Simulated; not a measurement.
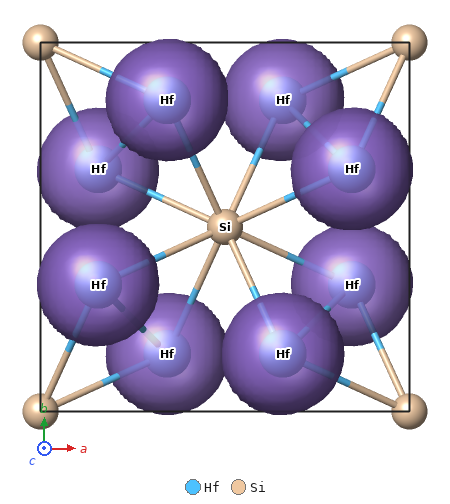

*Hf$_{2}$Si. Isosurface of the valence pseudo-density at 0.5 e/Å³ (purple), seen along the c axis. Sticks mark near contacts.*

Space group I4/mcm; a cell that goes back to a database of computed crystals (as listed there, or changed since), not necessarily the ambient phase.

All numbers below come from DFT LDA, scalar-relativistic, plane waves, PAW.

Core electrons are frozen (PAW), and the valence fields are smoothed inside the atomic spheres.

Input file:

```
crystal:
  lattice:
    - [-3.275352224, 3.275352224, 2.582823393]
    - [3.275352224, -3.275352224, 2.582823393]
    - [3.275352224, 3.275352224, -2.582823393]
  atoms:
    - { symbol: Hf, position: [0.84351362, 0.65648638, 0.5] }
    - { symbol: Hf, position: [0.34351362, 0.84351362, 0.18702724] }
    - { symbol: Hf, position: [0.15648638, 0.34351362, 0.5] }
    - { symbol: Hf, position: [0.65648638, 0.15648638, 0.81297276] }
    - { symbol: Si, position: [0.75, 0.75, 0.0] }
    - { symbol: Si, position: [0.25, 0.25, 0.0] }
basis:
  ecutwfc: 420
kpoints:
  mp_grid: { grid: [10, 10, 10] }
hamiltonian:
  xc: lda
scf:
  occupations: { method: gaussian, width: 0.1 }
output:
  forces: true
  stress: true
  eigenvalues: true
  write_density: true
  write_potential: true
  elf: true
  volumetric_format: npy
relax:
  adjacent_minimum: "off"
  f_tol: 0.005
  max_steps: 80
  cell: { stress_tol: 0.05 }
```

Command:

```sh
dft run input.yaml --threads 4 --pin off --max-ram 12288MiB --backend cpu --events-out ev --progress --plain --runs-dir out
```

Below, planes, directions and counts refer to the conventional cell (a = 6.45 Å, b = 6.45 Å, c = 5.10 Å, α = 90.00°, β = 90.00°, γ = 90.00°).

The fields are those of the run's last geometry, not of the input's.

> Which contacts does the surface bridge?

At this value the density breaks into separate islands; it holds about 80 % of the electrons treated as valence (semicore included). It bridges none of the near contacts. It is pinched off along the sampled Si–Si (2.55 Å), Hf–Si (2.75 Å), Hf–Hf (2.86 Å) and Hf–Hf (3.07 Å) contacts. On the grid the lowest density along these lines, outside the cores, is 0.37 e/Å³ (Si–Si, 2.55 Å), 0.29 e/Å³ (Hf–Si, 2.75 Å), 0.24 e/Å³ (Hf–Hf, 2.86 Å) and 0.2 e/Å³ (Hf–Hf, 3.07 Å).

> Metal or insulator at this level of theory?

It is gapless in this calculation (a metal or semimetal).
